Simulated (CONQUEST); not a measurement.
## A series of single points on NbRu

System: NbRu (Pm-3m, 2 atoms in the cell).
Method: Kohn-Sham DFT of a periodic cell, PBE, PseudoDojo NC PBE, no spin polarisation (CONQUEST 1.3).

The 7 runs differ only in the geometry, by an even scaling of the cell at fixed fractional positions. The structure derives from an entry of the Crystallography Open Database.

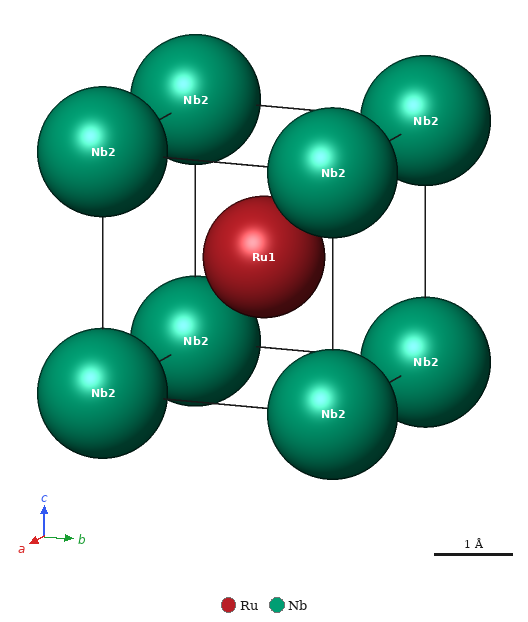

Figure 1. The structure of run 4 (spheres-only view of the cell of the calculation, seen slightly off an axis; atoms are numbered from 1 in the order of the input).

## Input of run 4
```
IO.Title NbRu
IO.Coordinates coords.dat
IO.FractionalAtomicCoords T
IO.Iprint 2
IO.Iprint_init 1
General.NumberOfSpecies 2
General.PseudopotentialType hamann
AtomMove.TypeOfRun static
AtomMove.FullStress T
Grid.PointsAlongX 32
Grid.PointsAlongY 32
Grid.PointsAlongZ 32
DM.SolutionMethod diagon
Diag.MPMesh T
Diag.GammaCentred T
Diag.MPMeshX 8
Diag.MPMeshY 8
Diag.MPMeshZ 8
Diag.kT 0.00183747
minE.SCTolerance 1e-6
SC.MaxIters 100
IO.AtomChargeOutput T
%block ChemicalSpeciesLabel
1 101.070 Ru
2 92.910 Nb
%endblock
```

Command:
```bash
OMP_NUM_THREADS=1 Conquest
```

Lattice vectors (Å) and fractional positions of run 4:
```
   3.184000    0.000000    0.000000
   0.000000    3.184000    0.000000
   0.000000    0.000000    3.184000
Ru  0.500000  0.500000  0.500000
Nb  0.000000  0.000000  0.000000
```

Run 6 has the same physical settings and fractional positions; its lattice vectors (Å) are:
```
   3.225900    0.000000    0.000000
   0.000000    3.225900    0.000000
   0.000000    0.000000    3.225900
```

## Results, with one run withheld

```csv
run,volume per atom (Å³),"free energy per atom, from the lowest run given (meV)",pressure (GPa)
1,15.171,48.61,16.62
2,15.494,20.93,11.02
3,15.817,4.53,4.76
4,16.139,0.00,0.23
5,16.462,3.64,−3.95
6,16.785,?,?
7,17.108,37.37,−11.50
```

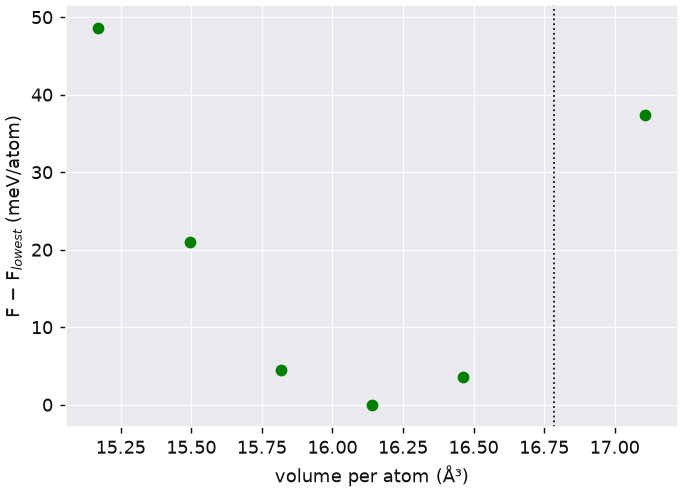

Figure 2. Free energy per atom of the runs given; the dotted line marks run 6.

Estimate the energy of run 6 from the others.

A cubic polynomial in V^(−2/3) (the Birch–Murnaghan form), fitted to the 6 runs given, misses them by at most 0.42 meV per atom. With x = V^(−2/3) − 0.15742 Å⁻², it reads F = 0.49026 + 2003.8 x + 1.098e+06 x² + 1.1275e+06 x³ (meV per atom). At run 6 it gives 16.72 meV per atom, and the run itself gives 17.02. The slope of the fit gives a pressure −dF/dV of −8.38 GPa there, and the run prints −8.71 GPa. The two needn't agree exactly: the fit is approximate, and the printed stress carries an error of its own. The fit has its minimum at 16.151 Å³ per atom, where V d²F/dV² gives 236 GPa: the bulk modulus at this level, since symmetry fixes the shape and the positions.

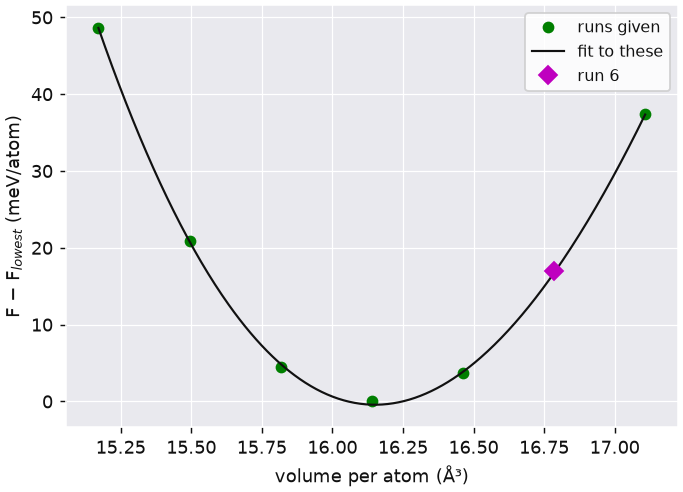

Figure 3. The fit and the withheld run.

## Some lines of the output (run 6)
```
[...]
          DFT Total Energy                 :      -163.353414124424290 Ha
          Free Energy (E-TS)               :      -163.354740159479206 Ha
          DFT Total Energy                 :      -163.353332330845944 Ha
          Free Energy (E-TS)               :      -163.354714048243522 Ha
          DFT Total Energy                 :      -163.353448209121751 Ha
          Free Energy (E-TS)               :      -163.354713300881684 Ha
          DFT Total Energy                 :      -163.353451083412835 Ha
          Free Energy (E-TS)               :      -163.354713715073615 Ha
          DFT Total Energy                 :      -163.353451471440394 Ha
          Free Energy (E-TS)               :      -163.354713913014933 Ha
          DFT Total Energy                 :      -163.353451636425831 Ha
      | Free Energy as E-TS      =      -163.354713913014933 Ha
      |* DFT total energy        =      -163.353451636425831 Ha
    force: Average pressure:     -8.70647765 GPa
```

Notes: With a small basis of atomic orbitals these values can differ much from converged plane-wave results.

Timing: 7 timed runs behind this (PBE equation of state) took 1.7 to 2.5 min of wall time each (median 1.9 min), on one thread of Intel Xeon Platinum 8488C (Sapphire Rapids). The hosts were shared, so the times are rough.
